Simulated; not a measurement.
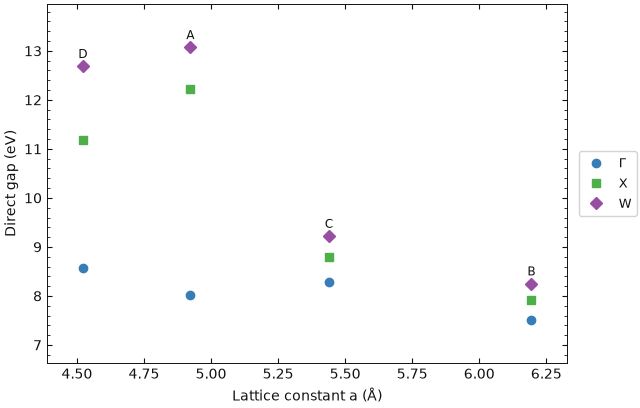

Direct gap at each named k point, for four fluorite-type crystals against the lattice constant, each in a cell relaxed with r2SCAN. All by the program with r2SCAN, without spin-orbit coupling, no moments; potentials: built-in PAW set.

Which letter is which compound? They are BaF₂, MgF₂, BeF₂ and CaF₂.

A is MgF₂; B is BaF₂; C is CaF₂; D is BeF₂.

How does the value at Γ change from Be to Ba?

BeF₂ 8.57, MgF₂ 8.03, CaF₂ 8.29 and BaF₂ 7.52 eV: it doesn't move in one direction down the group.

```
compound  a (Å)    k mesh  Γ (eV)  X (eV)  W (eV)  smallest gap found (eV)
    BeF₂  4.522  10×10×10    8.57   11.19   12.69                     7.34
    MgF₂  4.923  10×10×10    8.03   12.22   13.07                     7.34
    CaF₂  5.439     8×8×8    8.29    8.79    9.22                     8.03
    BaF₂  6.194     8×8×8    7.52    7.93    8.25                     7.41
```

The PAW data sets were made with another functional. LDA, GGA and most meta-GGA functionals understate gaps. BeF₂: the cell was built by a generator and needn't be a form met in nature. The usual form of MgF2 is rutile. BaF₂: spin-orbit coupling is left out, which matters for Ba. In BeF₂, MgF₂, CaF₂ and BaF₂ the smallest gap is indirect or lies off these points.

Time and hardware: 4 timed runs behind this (r2SCAN single point; inputs of 3 atoms) needed 1.1 to 1.5 s of wall time each, on 2 to 4 threads of Arm Neoverse V1 or Arm Neoverse V2 (where recorded). Launch command of the longest: `dft run input.yaml --threads 2 --pin off --max-ram 2211MiB --backend cpu --events-out ev --progress --plain --runs-dir out`. Some hosts were shared with other jobs. The program was a development build.
